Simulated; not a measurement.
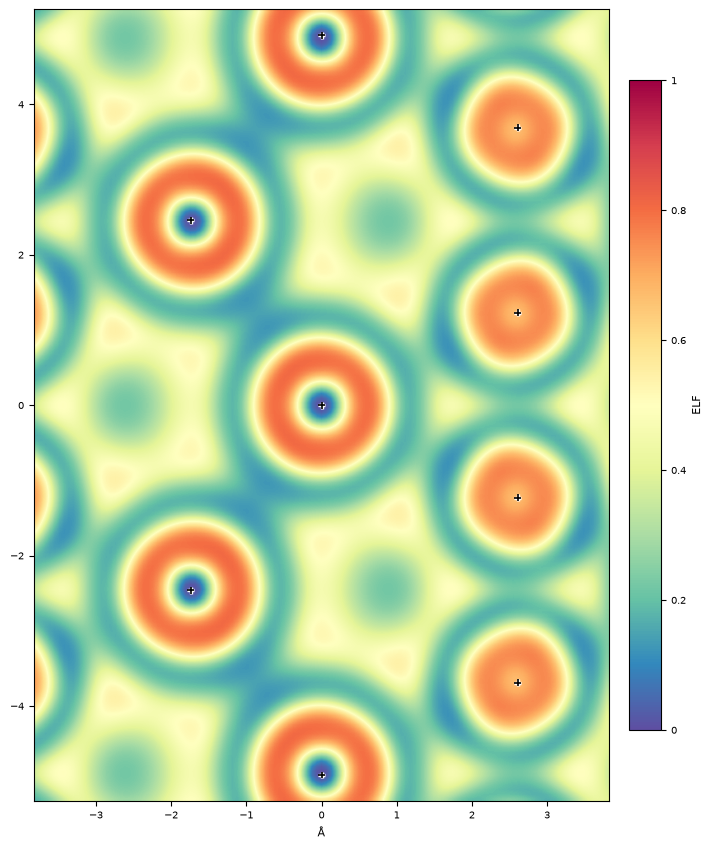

The electron localisation function on a plane through atoms (crosses mark nuclei in the plane).

Theory: DFT PBEsol, scalar-relativistic, plane waves, PAW.

Candidates:
A. KClO4, a = 7.73 Å, b = 7.73 Å, c = 7.73 Å, α = 90.00°, β = 90.00°, γ = 90.00°. Space group F-43m; changed on purpose from its base cell (volume × 1.10, shape and atoms relaxed).
B. TaRu, a = 3.29 Å, b = 3.29 Å, c = 2.92 Å, α = 90.00°, β = 90.00°, γ = 90.00°. Space group P4/mmm; computed pressure about −5 GPa in this cell; computed without spin polarisation.
C. ZrV2, a = 6.95 Å, b = 6.95 Å, c = 6.95 Å, α = 90.00°, β = 90.00°, γ = 90.00°. Space group Fd-3m; changed on purpose from its base cell (volume × 0.88); computed pressure about 24 GPa in this cell; computed without spin polarisation.

> Which candidate gave the map?

Candidate C: ZrV2 on the (011) plane of the conventional cell, which holds Zr and V. V–V (2.46 Å): the ELF is about 0.20 at the midpoint: no localised pair shows between them. Zr–V (2.88 Å): the ELF is about 0.25 at the midpoint (no localised pair shows between them).

Wall-clock times: PBEsol single point (2 runs, 2 to 6 atoms), 8.4 to 15 s each; PBEsol relaxation (6 atoms), 18 s. They ran on one thread of Arm Neoverse V2. This isn't a like-for-like benchmark. The hosts were shared, and the program was a development build.
